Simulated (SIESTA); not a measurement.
**Na: 7 runs along one coordinate**

System: Na (P6₃/mmc, 2 atoms in the cell).
Method: Kohn-Sham DFT of a periodic cell, PBE, PseudoDojo 0.4 standard, converted to PSML, no spin polarisation (SIESTA 5.4.2).

The 7 runs differ only in the geometry, by an even scaling of the cell at fixed fractional positions. The structure derives from an entry of the Crystallography Open Database.

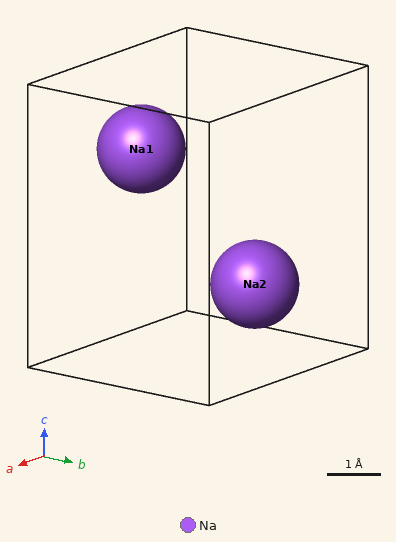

Figure 1. The structure of run 4 (spheres-only view of the cell of the calculation, seen at an oblique angle; atoms are numbered from 1 in the order of the input).

**Input of run 4**
```
SystemName                      Na
SystemLabel                     Na
NumberOfSpecies                 1
NumberOfAtoms                   2
%block ChemicalSpeciesLabel
  1  11 Na
%endblock ChemicalSpeciesLabel

LatticeConstant                 1.0 Ang
%block LatticeVectors
     3.7670000000     0.0000000000     0.0000000000
    -1.8835000000     3.2623176961     0.0000000000
     0.0000000000     0.0000000000     6.1540000000
%endblock LatticeVectors
AtomicCoordinatesFormat         Ang
%block AtomicCoordinatesAndAtomicSpecies
     1.8835000002     1.0874392319     4.6155000000  1
    -0.0000000002     2.1748784642     1.5385000000  1
%endblock AtomicCoordinatesAndAtomicSpecies

%block kgrid.MonkhorstPack
    8   0   0  0.0
    0   8   0  0.0
    0   0   5  0.0
%endblock kgrid.MonkhorstPack
XC.Functional                   GGA
XC.Authors                      PBE
PAO.BasisSize                   DZP
PAO.EnergyShift                 0.002 Ry
Mesh.Cutoff                     800 Ry
OccupationFunction              FD
ElectronicTemperature           0.05 eV
MaxSCFIterations                120
SCF.MustConverge                false
SCF.Mixer.Method                Pulay
SCF.Mixer.Weight                0.25
SCF.Mixer.History               8
SCF.DM.Tolerance                5.0e-05
SCF.H.Tolerance                 1.0e-03 eV
WriteForces                     true
Charge.Mulliken                 end
%block PAO.Basis
  Na 4
  n=2 0 1
    3.027
  n=3 0 2
    9.500 0.000
  n=2 1 1
    3.590
  n=3 1 1
    9.500
%endblock PAO.Basis
```

Command:
```bash
siesta Na.fdf > Na.out 2>&1
```

Run 2 differs from it as follows:
```diff
-     3.7670000000     0.0000000000     0.0000000000
-    -1.8835000000     3.2623176961     0.0000000000
-     0.0000000000     0.0000000000     6.1540000000
+     3.7160883536     0.0000000000     0.0000000000
+    -1.8580441768     3.2182269170     0.0000000000
+     0.0000000000     0.0000000000     6.0708276422
-     1.8835000002     1.0874392319     4.6155000000  1
-    -0.0000000002     2.1748784642     1.5385000000  1
+     1.8580441770     1.0727423056     4.5531207316  1
+    -0.0000000002     2.1454846114     1.5177069106  1
```

**Results, with one run withheld**

```tsv
run	volume per atom (Å³)	free energy per atom, from the lowest run given (meV)	pressure (GPa)
1	35.545	6.92	0.72
2	36.301	?	?
3	37.057	1.88	0.36
4	37.814	0.58	0.20
5	38.570	0.00	0.05
6	39.326	0.09	−0.09
7	40.083	0.79	−0.21
```

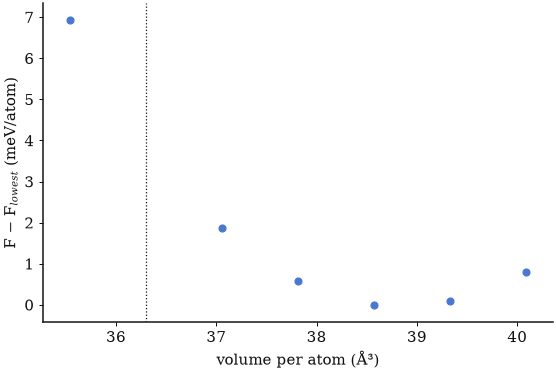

Figure 2. Free energy per atom of the runs given; the dotted line marks run 2.

Estimate the energy of run 2 from the others.

A cubic polynomial in V^(−2/3) (the Birch–Murnaghan form), fitted to the 6 runs given, misses them by under 0.01 meV per atom. With x = V^(−2/3) − 0.08845 Å⁻², it reads F = 0.35683 + 629.6 x + 2.4825e+05 x² − 9.3284e+05 x³ (meV per atom). At run 2 it gives 3.97 meV per atom, and the run itself gives 3.98. The slope of the fit gives a pressure −dF/dV of 0.53 GPa there, and the run prints 0.53 GPa. The fit has its minimum at 38.841 Å³ per atom, where V d²F/dV² gives 7.02 GPa. Cell shape and fractional positions are held, so this is the stiffness under even scaling; the relaxed bulk modulus wasn't computed.

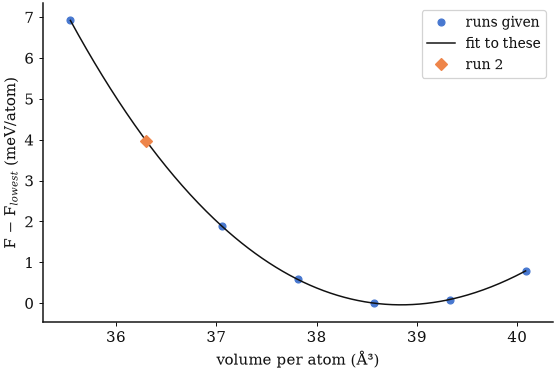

Figure 3. The fit and the withheld run.

**Some lines of the output (run 2)**
```
[...]
outcell: Cell volume (Ang**3)        :     72.6023
stepf: Fermi-Dirac step function
siesta: Etot    =     -2487.505258
siesta: FreeEng =     -2487.511382
        iscf     Eharris(eV)        E_KS(eV)     FreeEng(eV)     dDmax    Ef(eV) dHmax(eV)
siesta: E_KS(eV) =            -2487.5180
siesta: E_KS - E_eggbox =     -2487.5180
siesta: Etot    =     -2487.517997
siesta: FreeEng =     -2487.524116
siesta:         Fermi =      -3.574854
siesta: Cell volume =         72.602336 Ang**3
    Orbital volume contribution        =           3.304984 eV
```

Notes: Points of doubt noted for this run: mulliken charges mean little with such far-reaching orbitals. With a small basis of atomic orbitals these values can differ much from converged plane-wave results.

Cost: 7 timed runs behind this (PBE single point; inputs of 2 atoms) took 19 to 22 s of wall time each (median 21 s), on one thread of Arm Neoverse V1. The hosts were shared with other jobs.
